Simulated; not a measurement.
System: ZnS.

```xyz
24
Lattice="3.8080 0.0000 0.0000 -1.9040 3.2978 0.0000 0.0000 0.0000 37.3729" Properties=species:S:1:pos:R:3 pbc="T T T"
Zn    0.0000    2.1986    9.3447
Zn    0.0000    0.0000   21.8022
Zn    1.9040    1.0993   34.2597
Zn    0.0000    0.0000   37.3699
Zn    1.9040    1.0993   12.4545
Zn    0.0000    2.1986   24.9120
Zn    0.0000    2.1986    3.1113
Zn    0.0000    0.0000   15.5688
Zn    1.9040    1.0993   28.0263
Zn    0.0000    0.0000    6.2301
Zn    1.9040    1.0993   18.6879
Zn    0.0000    2.1986   31.1454
S     0.0000    2.1986    0.7744
S     0.0000    0.0000   13.2322
S     1.9040    1.0993   25.6897
S     0.0000    0.0000    3.8931
S     1.9040    1.0993   16.3510
S     0.0000    2.1986   28.8085
S     0.0000    2.1986    7.0115
S     0.0000    0.0000   19.4690
S     1.9040    1.0993   31.9265
S     1.9040    1.0993   10.1213
S     0.0000    2.1986   22.5792
S     0.0000    0.0000   35.0367
```

Space group R3m; a cell that goes back to a database of computed crystals (as listed there, or changed since), not necessarily the ambient phase; computed pressure about 2 GPa in this cell.

All numbers below come from DFT PBE, scalar-relativistic, plane waves, PAW.

> What will maps of the valence pseudo-density and electron localisation function show?

Zn–S (2.33 Å): ρ is about 0.5 e/Å³ halfway; the ELF peaks at about 0.90 in the valence shell of S, 0.9 Å from its nucleus, and is about 0.55 at the midpoint.

> Metal or insulator at this level of theory?

It is gapped, with a Kohn–Sham gap of 2.2 eV at the computed k-points, an upper bound to the gap of this method.

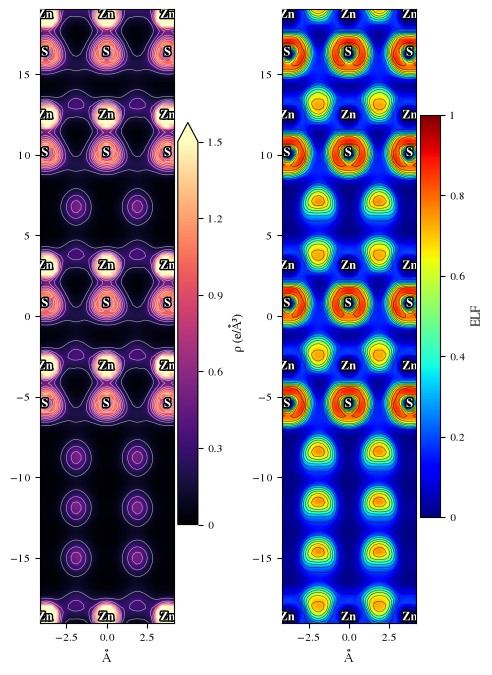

Computed valence pseudo-density and electron localisation function on the (100) plane of the conventional cell, in this order. 

Timing: the PBE relaxation behind this (8 atoms in its input) took 2.2 min (wall time) on 2 threads of Arm Neoverse V2, with a peak memory of 1.1 GiB. Launch command: `dft run input.yaml --threads 2 --pin off --max-ram 5120MiB --backend cpu --events-out ev --progress --plain --runs-dir out`. The host was shared, and the program was a development build.
